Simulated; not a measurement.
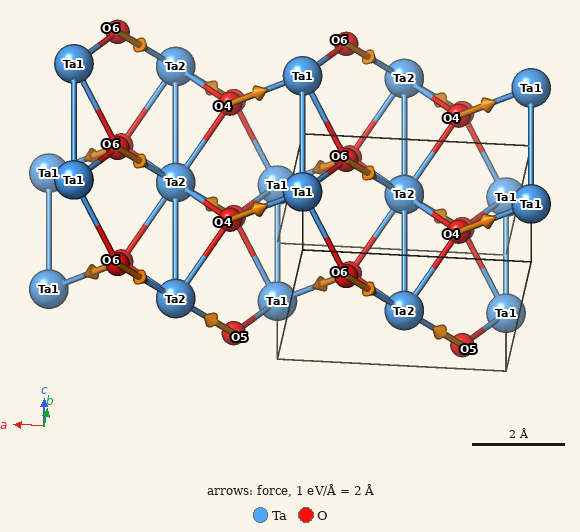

Starting geometry of crystalline TaO2 (set up in P4_2/mnm) with the computed forces as orange arrows. Style: ball-and-stick. Shown: the cell of the calculation, repeated 2 × 1 × 2 with one cell outlined, from a free direction.

Case: relaxed kmesh: [2, 2, 2] Gamma-centred.

Computed with DFT PBE, scalar-relativistic, plane waves, PAW. (plane-wave cutoff 420 eV; k-point mesh 2 × 2 × 2; occupations gaussian; smearing width 0.1 eV; no spin polarisation; cell and atoms relaxed; force threshold 0.01 eV/Å; at most 60 steps)

Q: What follows when this structure is relaxed?

A: It isn't relaxed: the largest force vector, on O atoms, is 0.54 eV/Å. The atoms end up moving mostly along the starting forces (cosine between the two patterns 1.00). After 5 accepted moves (7 points after the start) the energy has fallen by 0.127 eV per cell of the calculation. The largest force component goes from 0.38 to 0.00032 eV/Å. Pressure: −3.10 GPa at the start and 0.00 GPa at the end. At 2 points the geometry stayed and the basis and grid were re-selected for the new cell (energy shift of 4.2 meV per cell of the calculation at most each time). The largest moves relative to the cell, 0.034 Å, are those of O atoms. Ta stays in place. Cell: a = b 5.007 → 5.052 Å (+0.9 %), c 2.876 → 2.777 Å (−3.4 %). Volume −1.7 %. Near-neighbour distances that change, for instance: Ta–Ta 2.876 → 2.777 Å, O–Ta 2.020 → 2.004 Å. Bond angles that change, for instance: Ta–O–Ta 86.8° → 83.0°. The space group stays P4_2/mnm (No. 136).

Limits of the set-up: the k-point mesh is coarse for a cell with partly filled bands.

The PBE cell relaxation behind this (6 atoms in its input) took 6 s (wall time) on one thread of AMD EPYC 7R13 (Zen 3), with a peak memory of 0.38 GiB. Command: `dft run input.yaml --threads 1 --pin off --max-ram 2560MiB --backend cpu --events-out ev --progress --plain --runs-dir out`. The host was shared, so the time is rough. The program was a development build.
